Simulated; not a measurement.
System: Ca.

Method: structures of one element relaxed from several starts, energies per atom over the lowest found; plane waves with PAW datasets, scalar-relativistic, 0 K, zero pressure, differences under 4 meV/atom not resolved, mostly without spin and no moment found where it was tried; k meshes differ from cell to cell, which blurs steps of a few meV. Level: PBEsol.

- wave cutoff: 420 eV

The lowest cell of each common structure type is shown, the nine lowest types at most, among those that were run; symmetric cells are held by their symmetry and may be saddle points.

Predict the energies of relaxed structures above the lowest found. The cases: beta-tin; bcc; 9R (Sm type); simple hexagonal; fcc; A15; dhcp; hcp; omega.

Fcc, dhcp, hcp and 9R (Sm type) lie lowest, within the 4 meV/atom that isn't resolved; among the types shown, next comes bcc, from 16.7 meV/atom up. In rising order: fcc (0.0), dhcp (3.4), hcp (3.4) and 9R (Sm type) (3.5), within 4 of each other; bcc (16.7); A15 (39.2); omega (56.6); simple hexagonal (230.3); beta-tin (260.8), in meV/atom.

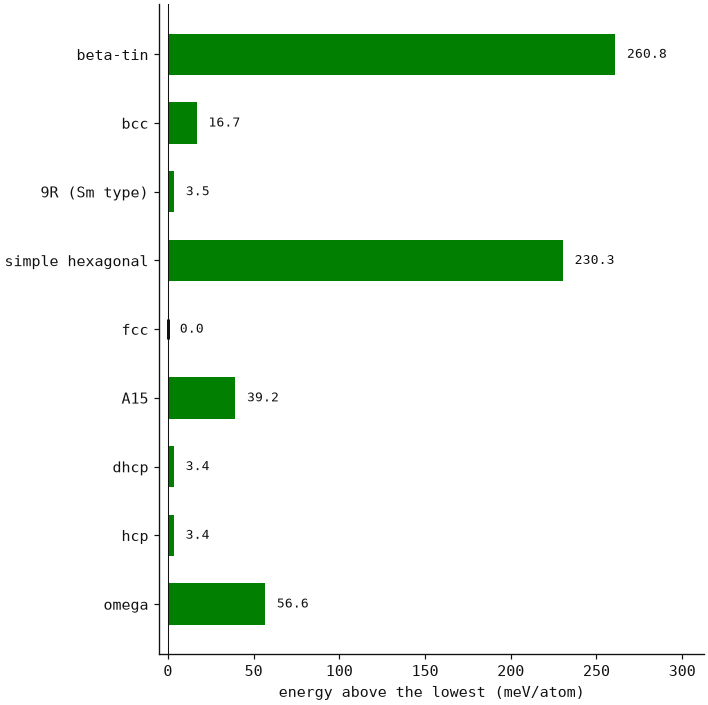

Caveats: lowest is a tie; the lowest cell of this level need not be the phase observed; 2 cells of other types, from 14 meV/atom up, lie in this range and aren't shown.

Time and hardware: 14 timed runs behind this (PBEsol cell relaxation) needed 3.5 s to 12 min of wall time each (median 23 s), on 1 to 4 threads of Arm Neoverse V1 or Intel Xeon at 2.8 GHz (Skylake/Cascade Lake), where recorded. Some hosts were shared, so the times are rough. The program was a development build.
